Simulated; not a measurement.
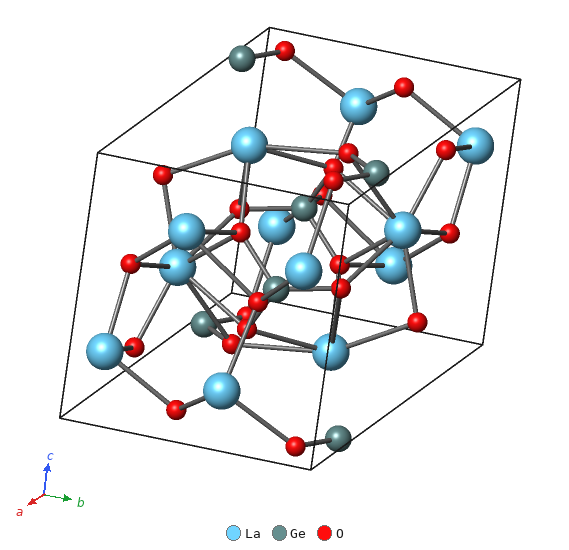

The crystal in a ball-and-stick representation, seen from a general direction. The conventional unit cell is drawn as a box.

The cell is given by a = 9.61 Å, b = 7.47 Å, c = 7.10 Å, α = 90.00°, β = 107.41°, γ = 90.00°.

The composition is La2GeO5.

How many neighbours does Ge have, and of what kind?

Each Ge has four O in a distorted tetrahedral arrangement at about 1.7 to 1.8 Å.

Is the bonded network molecular, chain-like, layered or three-dimensional?

The bonds build a three-dimensional framework.

It goes back to a structure listed in the Materials Project. Earlier steps of the study may have refined or changed the cell and positions. The program was used for an electronic-structure calculation on it.

The run behind this (32 atoms in its input) took 5.5 min on one thread of Arm Neoverse V2, with a peak memory of 2.3 GiB. The host was shared, so the time is rough. The program was a development build.
